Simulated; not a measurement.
System: LaAlGe, space group I4_1md (No. 109).

Structure:
```cif
data_structure
_symmetry_space_group_name_H-M 'P 1'
_symmetry_Int_Tables_number 1
_cell_length_a 8.0444
_cell_length_b 8.0444
_cell_length_c 8.0444
_cell_angle_alpha 148.449
_cell_angle_beta 148.449
_cell_angle_gamma 45.223
_cell_volume 142.08
loop_
_atom_site_label
_atom_site_type_symbol
_atom_site_fract_x
_atom_site_fract_y
_atom_site_fract_z
_atom_site_occupancy
La1 La 0.74940 0.74940 0.00000 1
La2 La 0.49940 0.99940 0.50000 1
Al1 Al 0.33289 0.33289 0.00000 1
Al2 Al 0.08289 0.58289 0.50000 1
Ge1 Ge 0.16602 0.16602 0.00000 1
Ge2 Ge 0.91602 0.41602 0.50000 1
```

Input of one of the runs behind the figure:
```
crystal:
  lattice:
    - [-2.2015247302, 2.2015247302, 7.4752637984]
    - [2.2015247302, -2.2015247302, 7.4752637984]
    - [2.2015247302, 2.2015247302, -7.4752637984]
  atoms:
    - { symbol: La, position: [0.7493965508, 0.7493965508, 0.0] }
    - { symbol: La, position: [0.4993965508, -0.0006034492, 0.5] }
    - { symbol: Al, position: [0.3328860269, 0.3328860269, 0.0] }
    - { symbol: Al, position: [0.0828860269, 0.5828860269, 0.5] }
    - { symbol: Ge, position: [0.1660174223, 0.1660174223, 0.0] }
    - { symbol: Ge, position: [0.9160174223, 0.4160174223, 0.5] }
basis:
  ecutwfc: 420
  ecutrho_ratio: 4
kpoints:
  mp_grid: { grid: [10, 10, 10] }
hamiltonian:
  xc: pbe
scf:
  occupations: { method: gaussian, width: 0.05 }
output:
  forces: true
  stress: true
  eigenvalues: true
relax:
  f_tol: 0.01
  max_steps: 40
  cell: { stress_tol: 0.1, fix: [volume] }
```

Command:
```bash
dft run input.yaml --threads 4 --pin off --max-ram 8192MiB --backend cpu --events-out ev --progress --plain --runs-dir out
```

How it was computed, with an electronic-structure code: plane-wave density functional theory, PAW datasets, Gaussian smearing 0.05 eV: equation of state, the given cell scaled in volume with shape and atoms relaxed at each volume (as far as symmetry leaves them free); third-order Birch-Murnaghan fit. Level: PBE, no spin polarisation.

PAW set soft_2; wave cutoff 420 eV; k mesh 10×10×10; symmetry use detected.

V(given) is 23.68 Å³/atom.

Predict the energy above the given cell and pressure against V/V(given). The V/V(given) takes the values 0.945, 0.960, 0.980, 1.000, 1.020, 1.040, 1.070, 1.100.

A third-order Birch–Murnaghan fit gives V0 = 23.68 Å³/atom, B0 = 69.1 GPa and B′ = 5.2. The energy above the given cell is 17.24 meV/atom at V/V(given) 0.945 and 42.11 meV/atom at 1.100; the lowest computed point is at V/V(given) 1.000 (0.00 meV/atom). The pressure falls from 4.495 GPa at V/V(given) 0.945 to −5.116 GPa at 1.100, and changes sign near 1.000. The solid is metallic at every point.

```json
{"V/V(given)": "0.945", "energy above the given cell (meV/atom)": "17.24", "pressure (GPa)": "4.495"}
{"V/V(given)": "0.960", "energy above the given cell (meV/atom)": "8.83", "pressure (GPa)": "3.120"}
{"V/V(given)": "0.980", "energy above the given cell (meV/atom)": "2.11", "pressure (GPa)": "1.467"}
{"V/V(given)": "1.000", "energy above the given cell (meV/atom)": "0.00", "pressure (GPa)": "-0.002"}
{"V/V(given)": "1.020", "energy above the given cell (meV/atom)": "1.98", "pressure (GPa)": "-1.306"}
{"V/V(given)": "1.040", "energy above the given cell (meV/atom)": "7.60", "pressure (GPa)": "-2.467"}
{"V/V(given)": "1.070", "energy above the given cell (meV/atom)": "21.89", "pressure (GPa)": "-3.928"}
{"V/V(given)": "1.100", "energy above the given cell (meV/atom)": "42.11", "pressure (GPa)": "-5.116"}
```

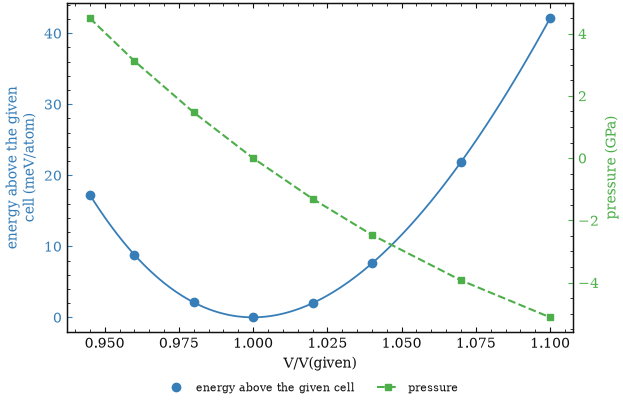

Wall time of the runs with 6 atoms in the input, where recorded: PBE fixed-volume relaxation (7 runs), 36 to 50 s each; PBE single point, 89 s. They ran on 4 threads of AMD EPYC 7R43 (Zen 3). This isn't a like-for-like benchmark. The hosts were shared, and the program was a development build.
